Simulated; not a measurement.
System: Al₂₄N₂₅ (cell charge −2, with a compensating background) (cell with a defect).

Al₂₄N₂₅ (cell charge −2, with a compensating background) (cell with a defect), 49 atoms, a = 8.02 Å, b = 8.02 Å, c = 8.02 Å, α = 85.02°, β = 85.02°, γ = 85.02°.

Spin-polarised.

The calculation used an electronic-structure code, DFT PBE, scalar-relativistic, plane waves, PAW.

Predict the valence pseudo-density, electron localisation function and spin density between the atoms.

Answer. Al–N (1.84 Å): ρ is about 0.74 e/Å³ halfway; the ELF peaks at about 0.90 between the atoms, as expected for a shared but strongly polarised pair.
Al–N (1.84 Å): ρ at the midpoint is about 0.74 e/Å³; the ELF peaks at about 0.90 between the atoms (a polar covalent bond).
Al–N (1.92 Å): ρ is about 0.65 e/Å³ halfway; the ELF peaks at about 0.90 between the atoms: a polar covalent bond.
Al–N (1.92 Å): the density is about 0.65 e/Å³ at the midpoint; the ELF peaks at about 0.90 between the atoms; a shared but strongly polarised pair.
The largest spin moments sit on N: +0.4 μB in one cell of 49 atoms, with smaller moments on other sites: N (up to +0.06 μB): with much of the spin spread outside that site. The cell of the calculation (49 atoms) carries 1.0 μB of net spin moment.

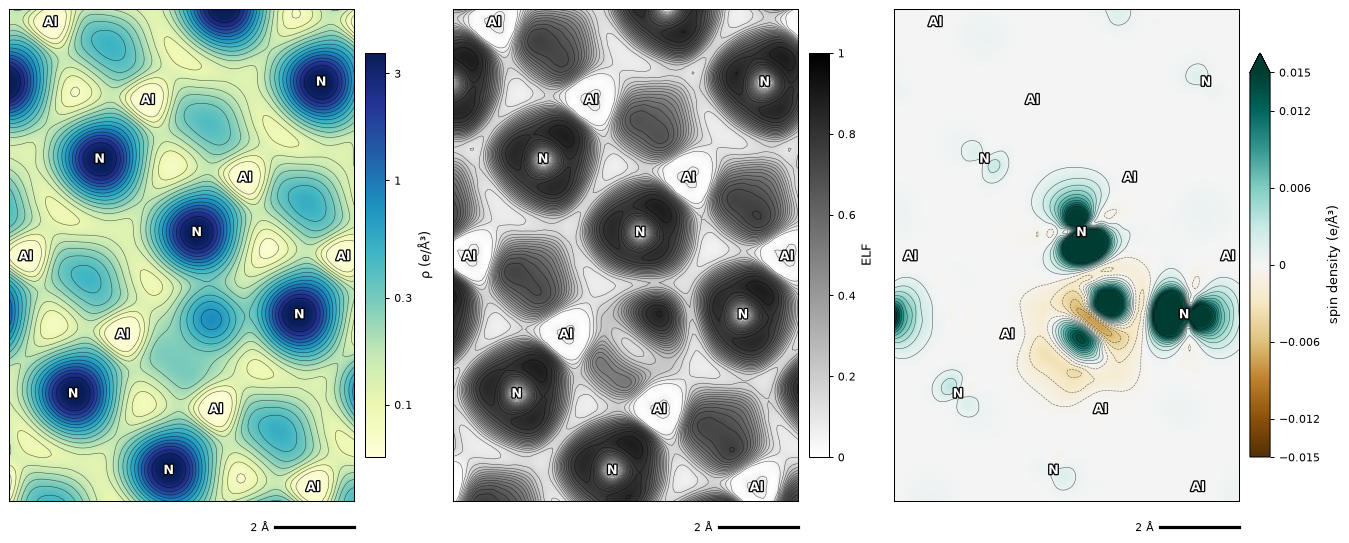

Computed valence pseudo-density, electron localisation function and spin density on the (011̄) plane of the calculation cell, in this order. Atoms just off the plane (Al, 0.8 Å away and N, 0.9 Å away) can leave unmarked features too.

The density is the valence pseudo-density of a PAW calculation; it isn't the true density close to the nuclei.

A run of the PBE relaxation behind this (49 atoms in its input) needed 2 min on 4 threads of Arm Neoverse V1, with a peak memory of 1.8 GiB. Command: `dft run input.yaml --threads 4 --pin off --max-ram 8192MiB --backend cpu --events-out ev --progress --plain --runs-dir out`. The host was shared, so the time is rough. The program was a development build.
